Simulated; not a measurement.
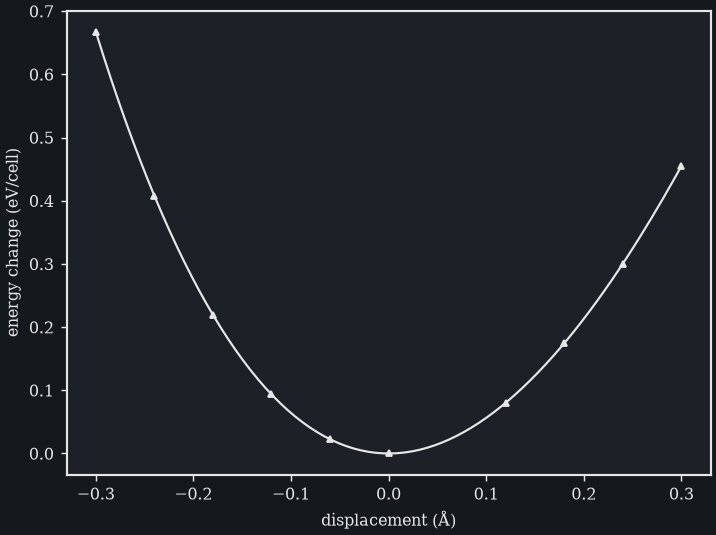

The picture above shows the energy change against displacement for SnO₂, space group Pa-3 (No. 205).

Starting cell:
```
CELL_PARAMETERS angstrom
5.16980 0.00000 0.00000
0.00000 5.16980 0.00000
0.00000 0.00000 5.16980
ATOMIC_POSITIONS crystal
Sn 0.00000 0.50000 0.50000
Sn 0.50000 0.50000 0.00000
Sn 0.50000 0.00000 0.50000
Sn 0.00000 0.00000 0.00000
O 0.33909 0.16091 0.83909
O 0.16091 0.83909 0.33909
O 0.83909 0.33909 0.16091
O 0.66091 0.66091 0.66091
O 0.33909 0.33909 0.33909
O 0.16091 0.66091 0.83909
O 0.83909 0.16091 0.66091
O 0.66091 0.83909 0.16091
```

How it was computed, with an electronic-structure code: one atom of a crystal moved along a line, all else fixed, by plane-wave density functional theory with PAW datasets, free energies less that of the undisturbed cell, pressure positive in compression; scalar-relativistic. Level: PBE, no spin polarisation.

| setting | value |
| --- | --- |
| wave cutoff | 420 eV |
| k mesh | 8×8×8 |
| occupations | Gaussian |
| smearing width | 0.05 eV |
| k shift | (0, 0, 0) (mesh steps) |
| start | relaxed |
| moved atom | 5 |
| direction | (0, 0, 1) (Cartesian unit vector) |

From this curve and the settings, what does the calculation give for the force along the direction (sum over moved atoms), pressure and gap on the k mesh at the same points?

The force along the direction (sum over moved atoms) falls from 4.98 eV/Å at displacement −0.30 Å to −2.80 eV/Å at 0.30 Å, and changes sign near 0.00 Å. The pressure goes from 2.270 GPa at displacement −0.30 Å to 1.130 GPa at 0.30 Å, not monotonically, with a low of −0.004 GPa at 0.00 Å. The gap on the k mesh stays open and runs from 0.483 eV at displacement −0.30 Å to 0.479 eV at 0.30 Å, with its largest value, 0.586 eV, at 0.00 Å.

```
displacement (Å)  force along the direction (sum over moved atoms) (eV/Å)  pressure (GPa)  gap on the k mesh (eV)
           -0.30                                                     4.98           2.270                   0.483
           -0.24                                                     3.71           1.422                   0.512
           -0.18                                                     2.60           0.793                   0.537
           -0.12                                                     1.62           0.361                   0.559
           -0.06                                                     0.76           0.102                   0.576
            0.00                                                     0.00          -0.004                   0.586
            0.12                                                    -1.29           0.164                   0.560
            0.18                                                    -1.84           0.405                   0.539
            0.24                                                    -2.34           0.731                   0.512
            0.30                                                    -2.80           1.130                   0.479
```

Run times: 10 of the runs behind this (PBE single point; inputs of 12 atoms) took 12 to 96 s of wall time each (median 94 s), on 4 threads of Intel Xeon at 2.5 GHz (Skylake/Cascade Lake). Launch command: `dft run input.yaml --threads 4 --pin off --max-ram 9216MiB --backend cpu --events-out ev --progress --plain --runs-dir out`. The hosts were shared, so the times are rough. The program was a development build.
